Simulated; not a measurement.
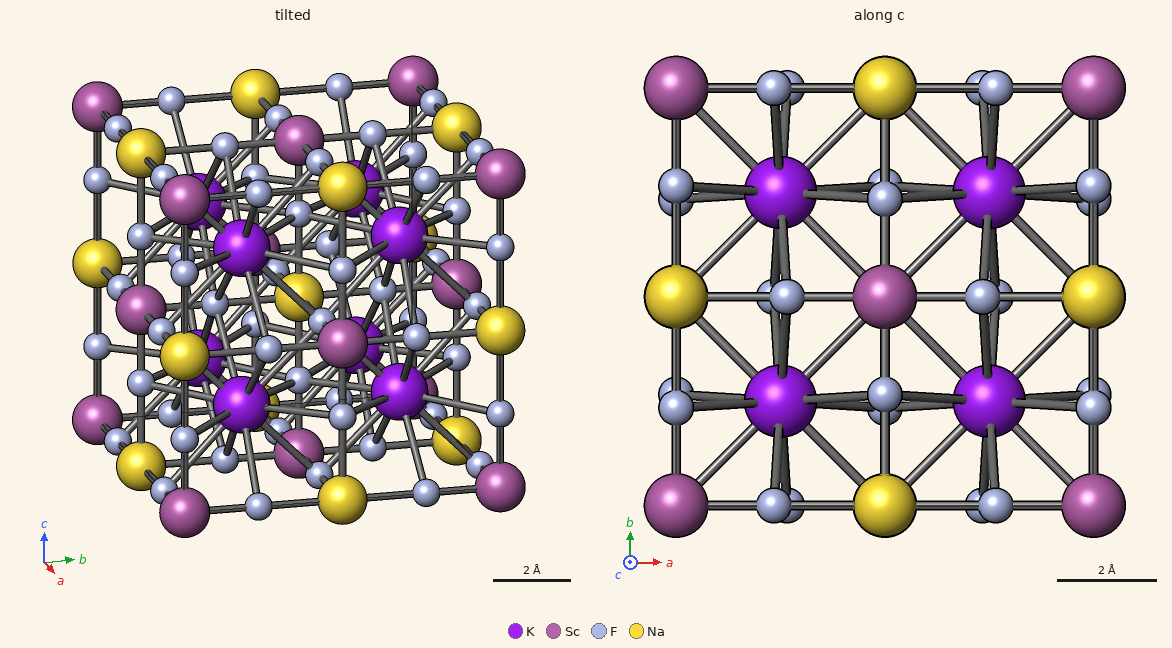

The image is a ball-and-stick drawing of a crystal, viewed slightly off an axis and along the c axis. One conventional unit cell is framed, with atoms on its boundary repeated. Cell: a = 8.50 Å, b = 8.50 Å, c = 8.50 Å, α = 90.00°, β = 90.00°, γ = 90.00°.

Origin: a structure as deposited in the Crystallography Open Database, scaled to 101.2 % of the listed volume; unrelaxed. It went into a calculation with the program.

**State composition, symmetry and coordination.**

Its composition is K₂NaScF₆. Its lattice is face-centred cubic, its space group Fm-3m (No. 225). The structure type is double perovskite (elpasolite, K₂NaAlF₆ type). Content of the cell: 8 K, 4 Na, 4 Sc, 24 F (Z = 4). About every K there are twelve F in a cuboctahedral arrangement at about 3.0 Å. Sc is linked to six F in an octahedral arrangement at about 2.0 Å. F is linked to four K, one Sc and one Na in a distorted octahedral arrangement (about 3.0 Å to K, 2.0 Å to Sc, 2.3 Å to Na). The Na atoms are each bonded to six F in an octahedral arrangement at about 2.3 Å. With all bonds counted the structure is a three-dimensional framework. Leaving out the bonds to K and Na, what remains is separate ScF6 groups.

Electronic-structure method: DFT, PAW plane waves, PBE. Parameters: a basis cut at 420 eV, k-points about 0.26 Å⁻¹ apart, Fermi-Dirac smearing of 0.1 eV, no spin polarisation.

**Predict the gap.**

An insulator at this level, with a gap of 6.94 eV on the k-mesh.

**How charged are the atoms, by the Bader scheme?**

K +0.90 e; Na +0.89 e; Sc +2.15 e; F -0.81 e.

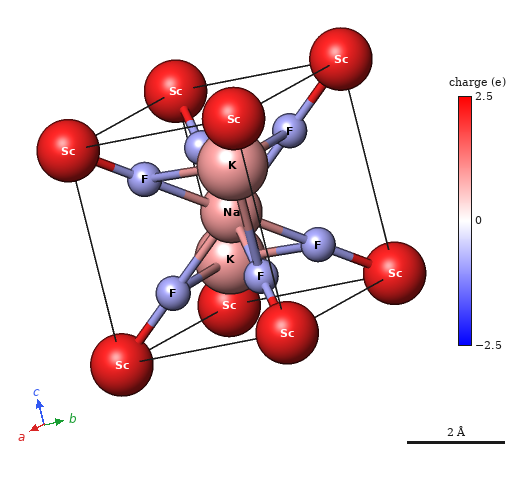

The atoms coloured by those charges. The run's cell of 10 atoms is drawn, so axes and origin can differ from the first picture.

**Is the structure in equilibrium?**

No. The largest force is 0.49 eV/Å, on F. The pressure is 2.8 GPa, so the cell would expand.

Cost: the run behind this (10 atoms in its input) took 55 s (wall time) on one thread (processor not recorded). The program was a development build.
